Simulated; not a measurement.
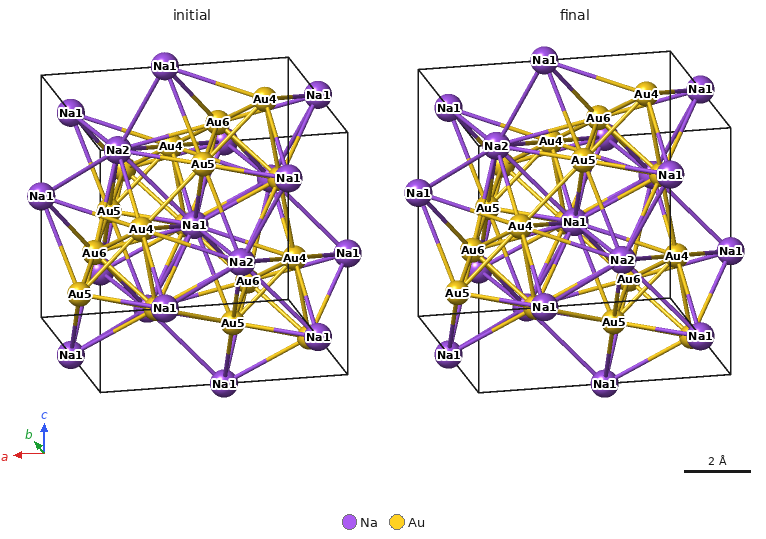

The structure of a crystal of NaAu2 (a generated structure, set up in Fd-3m) before (left) and after (right) a relaxation, at one scale.

Style: ball-and-stick. Shown: the conventional cell (4 times the calculation's cell), from a free direction. Lengths and directions refer to the drawn axes.

Case: Ag → Au on all its sites, cell and atoms relaxed.

Level of theory: DFT r2SCAN, scalar-relativistic, plane waves, PAW.

Input file:
```yaml
crystal:
  lattice:
    - [0.0, 3.8511031492, 3.8511031492]
    - [3.8511031492, 0.0, 3.8511031492]
    - [3.8511031492, 3.8511031492, 0.0]
  atoms:
    - { symbol: Na, position: [0.5, 0.5, 0.5] }
    - { symbol: Na, position: [0.75, 0.75, 0.75] }
    - { symbol: Au, position: [0.125, 0.125, 0.125] }
    - { symbol: Au, position: [0.625, 0.125, 0.125] }
    - { symbol: Au, position: [0.125, 0.125, 0.625] }
    - { symbol: Au, position: [0.125, 0.625, 0.125] }
basis:
  ecutwfc: 500
kpoints:
  mp_grid: { grid: [8, 8, 8] }
hamiltonian:
  xc: r2scan
scf:
  occupations: { method: gaussian, width: 0.1 }
output:
  forces: true
  stress: true
  eigenvalues: true
relax:
  adjacent_minimum: "off"
  f_tol: 0.01
  max_steps: 60
  cell: { stress_tol: 0.1 }
```

Run as
```bash
dft run input.yaml --threads 1 --pin off --max-ram 2560MiB --backend cpu --events-out ev --progress --plain --runs-dir out
```

Question: Describe what moved and what it gained.

Answer: The energy falls by 18.4 meV per atom in 3 accepted moves (4 points after the start). All forces vanish by symmetry, so only the cell relaxes. The pressure goes from 5.58 to 0.05 GPa. At 1 point the geometry stayed and the basis and grid were re-selected for the new cell (energy shift of 0.4 meV per atom at most each time). The atoms keep their places relative to the cell (all moves are under 0.005 Å). The drawn cell changes as follows: a = b = c 7.702 → 7.849 Å (+1.9 %); the volume changes by +5.8 %. Some distances before and after: Na1–Na2 3.335 → 3.399 Å, Na1–Au3 3.193 → 3.254 Å, Au3–Au4 2.723 → 2.775 Å. The space group stays Fd-3m (No. 227). The run took 42 s on 1 thread of AMD EPYC 9R45 96-Core Processor (Zen 5) (shared host), peak memory 0.96 GiB.
